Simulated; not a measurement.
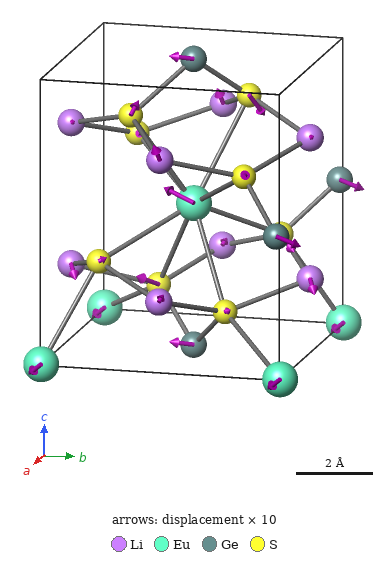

This is a relaxation of crystalline Li$_{2}$EuGeS$_{4}$ (set up in P1). The starting structure is drawn; purple arrows show the displacements, 10 times their true length.

Style: ball-and-stick. Shown: the cell of the calculation, slightly off an axis.

Computed with DFT PBE+U, scalar-relativistic, plane waves, PAW.

Input
```yaml
crystal:
  lattice:
    - [6.5723150476, 0.0, 0.0]
    - [0.0, 6.5723150476, 0.0]
    - [0.0, 0.0, 7.8206950908]
  atoms:
    - { symbol: Li, position: [1.0051493421, 0.4979768545, 0.2490334277] }
    - { symbol: Li, position: [0.501400437, -0.002545853, 0.750439891] }
    - { symbol: Li, position: [0.4946590907, 0.9954976213, 0.2546931691] }
    - { symbol: Li, position: [-0.0022219418, 0.5003585953, 0.7438115419] }
    - { symbol: Eu, position: [0.5083528268, 0.5132061571, 0.4971370136], spin: 7.59 }
    - { symbol: Eu, position: [0.0049715159, 0.0057258388, 0.0051401459], spin: 7.59 }
    - { symbol: Ge, position: [0.0049790162, -0.0109775939, 0.5042583752] }
    - { symbol: Ge, position: [0.4953009656, 0.508192054, -0.0009295322] }
    - { symbol: S, position: [0.2936443929, 0.3081730838, 0.1597317819] }
    - { symbol: S, position: [0.8090916663, 0.8018239228, 0.6641850453] }
    - { symbol: S, position: [0.804857177, 0.1933670789, 0.3352535024] }
    - { symbol: S, position: [0.3116461143, 0.6918068642, 0.8455110631] }
    - { symbol: S, position: [0.2028562348, 0.1947572477, 0.6655288165] }
    - { symbol: S, position: [0.69823546, 0.6938847383, 0.163826612] }
    - { symbol: S, position: [0.1875087667, 0.7931932828, 0.3401516444] }
    - { symbol: S, position: [0.7041156092, 0.3002551812, 0.8323403056] }
basis:
  ecutwfc: 420
  xc_grid: 2
kpoints:
  mp_grid: { grid: [2, 2, 2], shift: [0.5, 0.5, 0.5] }
hamiltonian:
  xc: pbe
  hubbard: { sites: [{ species: Eu, l: f, u_eff: 6.0 }] }
scf:
  occupations: { method: gaussian, width: 0.02 }
  lower_state_search: "off"
output:
  forces: true
  stress: false
  eigenvalues: true
  populations: true
  hubbard: { sites: [{ species: Eu, l: f }] }
magnetization:
  spin_polarized: true
relax:
  adjacent_minimum: "off"
  f_tol: 0.03
  max_steps: 25
```

Command:
```bash
dft run input.yaml --threads 8 --pin off --max-ram 14336MiB --backend cpu --events-out ev --progress --plain --runs-dir out
```

Q: Describe the change and its energy.

A: Over 2 accepted moves (3 points after the start) the energy falls by 0.337 eV per cell of the calculation. The largest force component goes from 1.9 to 0.021 eV/Å. 1 step only repeated the SCF at the same geometry. The largest move is that of Eu5, 0.11 Å roughly along [−1 −3 1]. By element the largest moves are Eu 0.11 Å, S 0.10 Å, Ge 0.07 Å, Li 0.06 Å. The lattice vectors keep their values. Some distances before and after: Ge8–S12 2.087 → 2.237 Å, Ge8–S16 2.335 → 2.238 Å, Eu5–S13 3.185 → 3.093 Å, Li1–S9 2.375 → 2.467 Å. Bond angles that change, for instance: Li2–S12–Li4 135.7° → 140.5°, Li1–S15–Ge7 112.3° → 108.4°, Li3–S15–Eu5 82.6° → 86.2°. Within 0.06 Å the space group is P1 at the start and I-42m at the end; at a tighter tolerance small leftover displacements or strains of the cell lower it.

The PBE+U relaxation behind this (16 atoms in its input) took 24 s of wall time on 8 threads of Arm Neoverse V1, with a peak memory of 1.4 GiB. The host was shared, and the program was a development build.
